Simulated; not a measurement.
**Geometry relaxation of W₁₄Se₂₇ (charge +1) (part 3 of 3)**

The same run, continued: W₁₄Se₂₇ (defect cell, 41 atoms in the cell, total charge +1); DFT PBE, scalar-relativistic, plane waves, PAW, spin-polarised; cutoff 420 eV, 2×2×2 k-mesh, Gaussian smearing of 0.01 eV, collinear spins. The structure derives from a Materials Project entry. It belongs to a series of runs on one base structure; here: Se vacancy (site f), charge +1, atoms relaxed at the host's cell, started again with a moment of 3 μB.

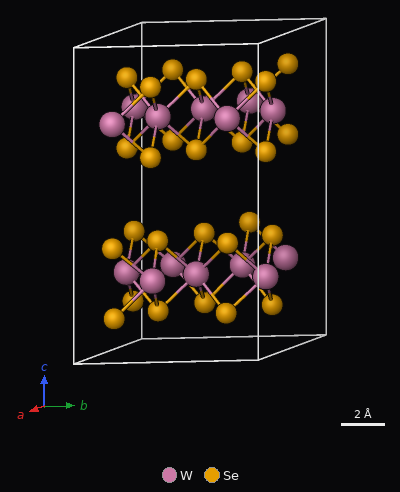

*The geometry at step 2 of the log (ball-and-stick view of the cell of the calculation, seen slightly off an axis).*

### Output, continued
```
  k-point 3 ↓: bands = ["-64.5119", "-64.5092", "-64.5089", "-64.4978", "-64.4903", "-64.4902", "-64.4624", "-64.4328", "-64.4314", "-64.4292", ... 168 levels left out ..., "-28.6616", "-28.6555", "-28.6525", "-28.6514", "-28.6487", "-28.6455", "-28.6316", "-28.6230", "-28.6218", "-28.5998", "-28.5998", "-28.5983", "-28.5914", "-4.5909", "-4.5800", "-4.5793", "-4.4857", "-3.8655", "-3.7902", "-3.7898", "-3.7293", "-3.5899", "-3.5878", "-3.5823", "-3.5065", "-3.2578", "-3.2174", "-3.2031", "-3.2009",
      "-3.1659", "-3.1203", "-3.0790", "-3.0081", "-3.0069", "-2.9858", "-2.9193", "-2.8957", "-2.8236", "-2.8194", "-2.7982", "3.3628", "3.4376", "3.9816", "3.9855", "4.0121", "4.0497", "4.1117", "4.1173", "4.1442", "4.1574", "4.3343", "4.3507", "4.3535", "4.4417", "4.4763", "4.4764", "4.5053", "4.5960", "4.7368", "4.8866", "5.1059", "5.1690", "5.1883", "5.2324", "5.4273", "5.4480", "5.4650", "5.4734", "5.4851",
      "5.5967", "5.6132", "5.6145", "5.7230", "5.7763", "5.9523", "5.9919", "6.0013", "6.1654", "6.2541", "6.3182", "6.3293", "6.3713", "6.3964", "6.4129", "6.4263", "6.6045", "6.6129", "6.6367", "6.6432", "6.6951", "6.7666", "6.7676", "6.7865", "6.8853", "6.9852", "7.2042", "7.4040", "7.4215", "7.4343", "7.4390", "7.4646", "7.4734", "7.5054", "7.5506", "7.6168", "7.6419", "7.6783", "7.6821", "7.6834",
      "7.8425", "7.8884", "7.8922", "7.9147", "7.9265", "7.9744", "8.0488", "8.2630", "8.3979", "8.4163", "8.4250", "8.5365", "8.5811", "8.6344", "8.6677", "8.6702", "8.6875", "8.6946", "8.9330", "8.9616", "9.0291", "9.0429", "9.1152", "9.2081", "9.3027", "9.3114", "9.3222", "10.6231", "10.7990", "11.3949", "11.4642", "11.4887", "11.5228", "11.5478", "11.5526", "11.5557", "11.5959", "11.6070", "11.6357", "11.7045",
      "11.8441", "11.9321", "11.9390", "11.9704", "11.9785", "12.0087", "12.0516", "12.0795", "12.0822", "12.1234", "12.1530", "12.1791", "12.1921", "12.2642", "12.3116", "12.4864", "12.5246", "12.5868", "12.6383", "12.6582", "12.6646", "12.6716", "12.6890", "12.7121", "12.7512", "12.8753", "12.8853", "13.0015", "13.1106", "13.2507", "13.2590", "13.2731", "13.3082", "13.4164", "13.6948", "13.7855", "13.7873", "13.8445", "13.9587", "13.9896",
      "13.9998", "14.0877", "14.0954", "14.1102", "14.8575", "14.9863", "15.0510", "15.0610", "15.1349", "15.5052", "15.6825"]
--- Relaxed structure (2 steps of the walk, 2 accepted, 0 SCFs on fresh bases) ---
  F+E_penalty+E_count = -293082.91685532 eV   max|allowed force component| = 1.934e-2 eV/Å
  atoms:
    - { symbol: W, position: [0.31822346880325214, 0.6628766401796748, 0.2506968537] }
    - { symbol: W, position: [0.6219891786032522, 0.5248095605463413, 0.24758490240000003] }
    - { symbol: W, position: [0.18947615373658536, 0.24003676091300813, 0.24758490240000003] }
    - { symbol: W, position: [0.916081742803252, 0.39606224547967467, 0.2506968537] }
    - { symbol: W, position: [0.4742489533699187, 0.09229653567967477, 0.24758490240000003] }
    - { symbol: W, position: [0.05140907410325207, 0.7982039714796748, 0.2506968537] }
    - { symbol: W, position: [0.7619047619032521, 0.9523809523796747, 0.2454723502] }
    - { symbol: W, position: [0.09523809523658539, 0.6190476190463414, 0.7513034286] }
    - { symbol: W, position: [0.3808011286032521, 0.47614465627967484, 0.7513713695] }
    - { symbol: W, position: [0.952694705603252, 0.1911856988796748, 0.7513566401] }
    - { symbol: W, position: [0.6667720991032521, 0.33348458567967476, 0.7513713695] }
    - { symbol: W, position: [0.23814105800325203, 0.047513615179674756, 0.7513713695] }
    - { symbol: W, position: [0.8099195647032523, 0.7615910086796748, 0.7513566401] }
    - { symbol: W, position: [0.5231000154032521, 0.9043661495796746, 0.7513566401] }
    - { symbol: Se, position: [0.37615341556991877, 0.47990090257967477, 0.1377684474] }
    - { symbol: Se, position: [0.9551394001032519, 0.20274350127967472, 0.13699780720000002] }
    - { symbol: Se, position: [0.6751760584365853, 0.3381322987130081, 0.1377684474] }
    - { symbol: Se, position: [0.23438481170325204, 0.03910965584634146, 0.1377684474] }
    - { symbol: Se, position: [0.8190326726032522, 0.7591463141796749, 0.13699780720000002] }
    - { symbol: Se, position: [0.5115422130032522, 0.8952530416796747, 0.13699780720000002] }
    - { symbol: Se, position: [0.3332157851032521, 0.6664955116796747, 0.6398708244] }
    - { symbol: Se, position: [0.6189391011699188, 0.5238182708796748, 0.6399744451] }
    - { symbol: Se, position: [0.19046744340325206, 0.23797797314634145, 0.6399744451] }
    - { symbol: Se, position: [0.9047082980032521, 0.3810699291796748, 0.6398708244] }
    - { symbol: Se, position: [0.47630774113658536, 0.09534661311300813, 0.6399744451] }
    - { symbol: Se, position: [0.047790202603252174, 0.8095774162796749, 0.6398708244] }
    - { symbol: Se, position: [0.7619047619032521, 0.9523809523796747, 0.6402473576000001] }
    - { symbol: Se, position: [0.09523809523658539, 0.6190476190463414, 0.3683374649] }
    - { symbol: Se, position: [0.3814450266365854, 0.4789811116130082, 0.35875101740000004] }
    - { symbol: Se, position: [0.9494385068699187, 0.19143930461300812, 0.35791447730000003] }
    - { symbol: Se, position: [0.6689646564032521, 0.3328406876463414, 0.35875101740000004] }
    - { symbol: Se, position: [0.2353046026699187, 0.045321057879674775, 0.35875101740000004] }
    - { symbol: Se, position: [0.8134293691699188, 0.7648472074130082, 0.35791447730000003] }
    - { symbol: Se, position: [0.5228464096699188, 0.9008563451130082, 0.35791447730000003] }
    - { symbol: Se, position: [0.3331654425032521, 0.6665122015463414, 0.8628303162000001] }
    - { symbol: Se, position: [0.6189720888699187, 0.5238570283130081, 0.8627835132] }
    - { symbol: Se, position: [0.19042868596991872, 0.23797220341300812, 0.8627835132] }
    - { symbol: Se, position: [0.9047753304699188, 0.38112027177967467, 0.8628303162000001] }
    - { symbol: Se, position: [0.4763135108699187, 0.09531362541300811, 0.8627835132] }
    - { symbol: Se, position: [0.04777351273658542, 0.809510383813008, 0.8628303162000001] }
    - { symbol: Se, position: [0.7619047619032521, 0.9523809523796747, 0.8624806064] }
--- Löwdin populations: 41 sites ---
  site symbol       q [e]    m [muB]
     0      W     13.5824     0.0061
     1      W     13.5738     0.0080
     2      W     13.5738     0.0080
     3      W     13.5824     0.0061
     4      W     13.5738     0.0080
     5      W     13.5824     0.0061
     6      W     13.5785     0.0233
     7      W     13.5699     0.0153
     8      W     13.5702     0.0166
     9      W     13.5684     0.0223
    10      W     13.5702     0.0166
    11      W     13.5702     0.0166
    12      W     13.5684     0.0223
    13      W     13.5684     0.0223
    14     Se     16.0919     0.0018
    15     Se     16.0905     0.0005
    16     Se     16.0919     0.0018
    17     Se     16.0919     0.0018
    18     Se     16.0905     0.0005
    19     Se     16.0905     0.0005
    20     Se     16.0766     0.0019
    21     Se     16.0774     0.0013
    22     Se     16.0774     0.0013
    23     Se     16.0766     0.0019
    24     Se     16.0774     0.0013
    25     Se     16.0766     0.0019
    26     Se     16.0795     0.0004
    27     Se     16.0627     0.0021
    28     Se     16.0702    -0.0001
    29     Se     16.0582    -0.0002
    30     Se     16.0702    -0.0001
    31     Se     16.0702    -0.0001
    32     Se     16.0582    -0.0002
    33     Se     16.0582    -0.0002
    34     Se     16.0744     0.0020
    35     Se     16.0764     0.0013
    36     Se     16.0764     0.0013
    37     Se     16.0744     0.0020
    38     Se     16.0764     0.0013
    39     Se     16.0744     0.0020
    40     Se     16.0789     0.0004
  spilling = 0.004625 (of n_electrons = 627.000000)
```

### Trajectory as extended XYZ (Å, eV, eV/Å), 2 frames, from step=1 to step=2
```
41
Lattice="8.3025 -2.8761 0.0000 -6.6420 -5.7521 0.0000 0.0000 0.0000 -15.0438" Properties=species:S:1:pos:R:3:forces:R:3 step=1 energy=-293082.91685
W    -1.7608   -4.7282   -3.7714    0.0026  -0.0046   0.0035
W     1.6783   -4.8076   -3.7246    0.0043   0.0011   0.0013
W    -0.0212   -1.9257   -3.7246   -0.0012  -0.0043   0.0013
W     4.9751   -4.9129   -3.7714    0.0026   0.0046   0.0035
W     3.3244   -1.8949   -3.7246   -0.0031   0.0032   0.0013
W    -4.8748   -4.7392   -3.7714   -0.0053   0.0000   0.0035
W     0.0000   -7.6695   -3.6928    0.0000   0.0000   0.0044
W    -3.3210   -3.8347  -11.3025    0.0000   0.0000  -0.0002
W    -0.0010   -3.8340  -11.3035    0.0008  -0.0003  -0.0005
W     6.6399   -3.8397  -11.3033   -0.0023  -0.0196  -0.0006
W     3.3209   -3.8359  -11.3035   -0.0001   0.0008  -0.0005
W     1.6616   -0.9582  -11.3035   -0.0007  -0.0005  -0.0005
W     1.6659   -6.7101  -11.3033    0.0181   0.0078  -0.0006
W    -1.6638   -6.7065  -11.3033   -0.0158   0.0118  -0.0006
Se   -0.0645   -3.8423   -2.0726   -0.0011   0.0025  -0.0002
Se    6.5834   -3.9132   -2.0610   -0.0021   0.0004  -0.0012
Se    3.3598   -3.8868   -2.0726   -0.0016  -0.0022  -0.0002
Se    1.6862   -0.8991   -2.0726    0.0027  -0.0003  -0.0002
Se    1.7578   -6.7223   -2.0610    0.0008  -0.0020  -0.0012
Se   -1.6992   -6.6208   -2.0610    0.0014   0.0017  -0.0012
Se   -1.6603   -4.7921   -9.6261    0.0005  -0.0017   0.0005
Se    1.6595   -4.7932   -9.6277   -0.0015  -0.0009   0.0016
Se    0.0007   -1.9167   -9.6277    0.0000   0.0017   0.0016
Se    4.9803   -4.7940   -9.6261    0.0013   0.0013   0.0005
Se    3.3212   -1.9183   -9.6277    0.0015  -0.0008   0.0016
Se   -4.9804   -4.7942   -9.6261   -0.0017   0.0004   0.0005
Se    0.0000   -7.6695   -9.6318    0.0000   0.0000   0.0012
Se   -3.3210   -3.8347   -5.5412    0.0000   0.0000  -0.0037
Se   -0.0144   -3.8522   -5.3970   -0.0020   0.0034  -0.0001
Se    6.6111   -3.8318   -5.3844   -0.0025  -0.0025  -0.0019
Se    3.3433   -3.8385   -5.3970   -0.0019  -0.0034  -0.0001
Se    1.6526   -0.9374   -5.3970    0.0039   0.0001  -0.0001
Se    1.6734   -6.7390   -5.3844    0.0034  -0.0009  -0.0019
Se   -1.6425   -6.6856   -5.3844   -0.0009   0.0034  -0.0019
Se   -1.6609   -4.7921  -12.9803    0.0004  -0.0017  -0.0008
Se    1.6596   -4.7935  -12.9796   -0.0015  -0.0008  -0.0017
Se    0.0004   -1.9165  -12.9796    0.0000   0.0017  -0.0017
Se    4.9805   -4.7944  -12.9803    0.0013   0.0012  -0.0008
Se    3.3215   -1.9182  -12.9796    0.0015  -0.0009  -0.0017
Se   -4.9801   -4.7938  -12.9803   -0.0017   0.0005  -0.0008
Se    0.0000   -7.6695  -12.9750    0.0000   0.0000  -0.0011
41
Lattice="8.3025 -2.8761 0.0000 -6.6420 -5.7521 0.0000 0.0000 0.0000 -15.0438" Properties=species:S:1:pos:R:3:forces:R:3 step=2 energy=-293082.91686
W    -1.7608   -4.7282   -3.7714    0.0025  -0.0044   0.0036
W     1.6783   -4.8076   -3.7246    0.0045   0.0014   0.0013
W    -0.0212   -1.9257   -3.7246   -0.0010  -0.0045   0.0013
W     4.9751   -4.9129   -3.7714    0.0026   0.0044   0.0036
W     3.3244   -1.8949   -3.7246   -0.0034   0.0032   0.0013
W    -4.8748   -4.7392   -3.7714   -0.0051   0.0000   0.0036
W     0.0000   -7.6695   -3.6928    0.0000   0.0000   0.0044
W    -3.3210   -3.8347  -11.3025    0.0000   0.0000  -0.0002
W    -0.0010   -3.8340  -11.3035    0.0008  -0.0003  -0.0005
W     6.6399   -3.8397  -11.3033   -0.0022  -0.0193  -0.0006
W     3.3209   -3.8359  -11.3035   -0.0002   0.0009  -0.0005
W     1.6616   -0.9582  -11.3035   -0.0007  -0.0006  -0.0005
W     1.6659   -6.7101  -11.3033    0.0179   0.0077  -0.0006
W    -1.6638   -6.7065  -11.3033   -0.0156   0.0116  -0.0006
Se   -0.0645   -3.8423   -2.0726   -0.0011   0.0025  -0.0002
Se    6.5834   -3.9132   -2.0610   -0.0021   0.0004  -0.0011
Se    3.3598   -3.8868   -2.0726   -0.0016  -0.0022  -0.0002
Se    1.6862   -0.8991   -2.0726    0.0027  -0.0003  -0.0002
Se    1.7578   -6.7223   -2.0610    0.0007  -0.0020  -0.0011
Se   -1.6992   -6.6208   -2.0610    0.0014   0.0016  -0.0011
Se   -1.6603   -4.7921   -9.6261    0.0005  -0.0017   0.0004
Se    1.6595   -4.7932   -9.6277   -0.0015  -0.0009   0.0015
Se    0.0007   -1.9167   -9.6277    0.0000   0.0017   0.0015
Se    4.9803   -4.7940   -9.6261    0.0013   0.0013   0.0004
Se    3.3212   -1.9183   -9.6277    0.0015  -0.0008   0.0015
Se   -4.9804   -4.7942   -9.6261   -0.0017   0.0004   0.0004
Se    0.0000   -7.6695   -9.6318    0.0000   0.0000   0.0012
Se   -3.3210   -3.8347   -5.5412    0.0000   0.0000  -0.0039
Se   -0.0144   -3.8522   -5.3970   -0.0019   0.0034  -0.0002
Se    6.6111   -3.8318   -5.3844   -0.0025  -0.0025  -0.0020
Se    3.3433   -3.8385   -5.3970   -0.0020  -0.0034  -0.0002
Se    1.6526   -0.9374   -5.3970    0.0039   0.0000  -0.0002
Se    1.6734   -6.7390   -5.3844    0.0034  -0.0009  -0.0020
Se   -1.6425   -6.6856   -5.3844   -0.0010   0.0034  -0.0020
Se   -1.6609   -4.7921  -12.9803    0.0004  -0.0017  -0.0007
Se    1.6596   -4.7935  -12.9796   -0.0015  -0.0008  -0.0016
Se    0.0004   -1.9165  -12.9796    0.0000   0.0017  -0.0016
Se    4.9805   -4.7944  -12.9803    0.0013   0.0012  -0.0007
Se    3.3215   -1.9182  -12.9796    0.0015  -0.0009  -0.0016
Se   -4.9801   -4.7938  -12.9803   -0.0017   0.0005  -0.0007
Se    0.0000   -7.6695  -12.9750    0.0000   0.0000  -0.0010
```

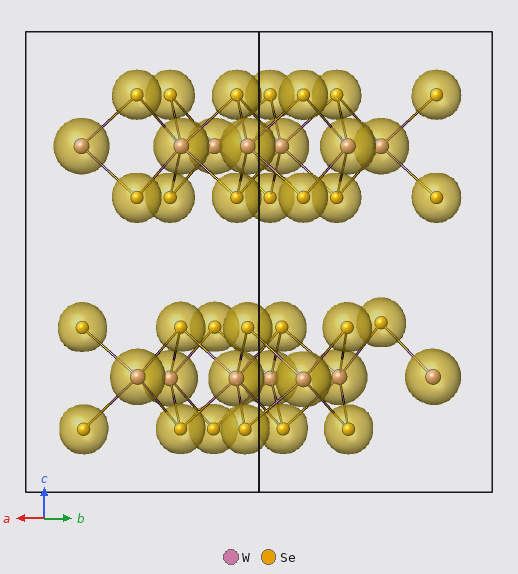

*Isosurface of the valence charge density (pseudo) at 1 e/Å³ (yellow), seen along [110]. Sticks mark near contacts. The outline is the calculation cell.*

At this value the density breaks into separate islands; it holds about 70 % of the electrons treated as valence (semicore included). It is pinched off along the W–Se (2.52 Å) and W–Se (2.56 Å) contacts. On the grid the lowest density along these lines, outside the cores, is 0.55 e/Å³ (W–Se, 2.52 Å) and 0.53 e/Å³ (W–Se, 2.56 Å). In a PAW calculation such maps are meaningful between the atoms, not at the nuclei.

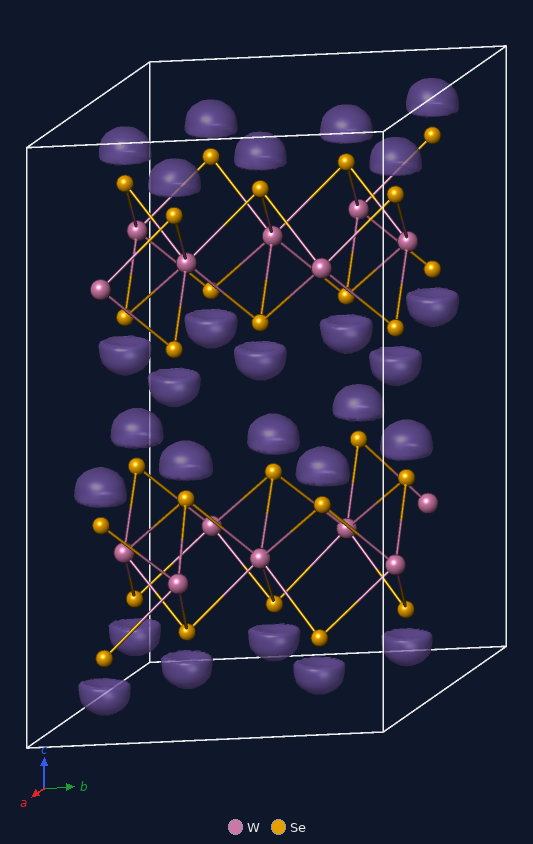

*Isosurface of the ELF at 0.85 (purple), seen slightly off an axis. Only the valence region is drawn (cores and ρ < 0.01 e/Å³ removed). Sticks mark near contacts. The outline is the calculation cell.*

Values along some short contacts: W–Se (2.52 Å): the ELF is about 0.50 at the midpoint. W–Se (2.56 Å): the ELF is about 0.55 at the midpoint.

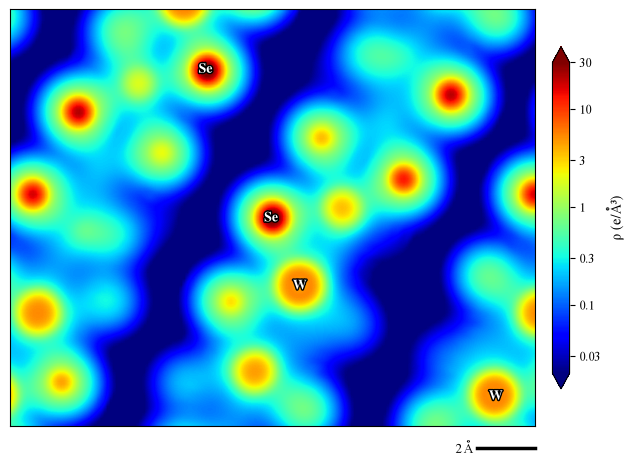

*Valence charge density (pseudo) on the (111) plane of the calculation cell.*

The section cuts through W and Se sites. W–Se (2.52 Å): the density is about 0.55 e/Å³ at the midpoint. Away from the nuclei the density in this plane falls to 0.003 e/Å³ at its lowest.

The PBE relaxation behind this (41 atoms in its input) needed 4.7 min on 4 threads of Arm Neoverse V2, with a peak memory of 6.7 GiB. Command: `dft run input.yaml --threads 4 --pin off --max-ram 10240MiB --backend cpu --events-out ev --progress --plain --runs-dir out`. The machine was shared, so the time is rough. The program was a development build.
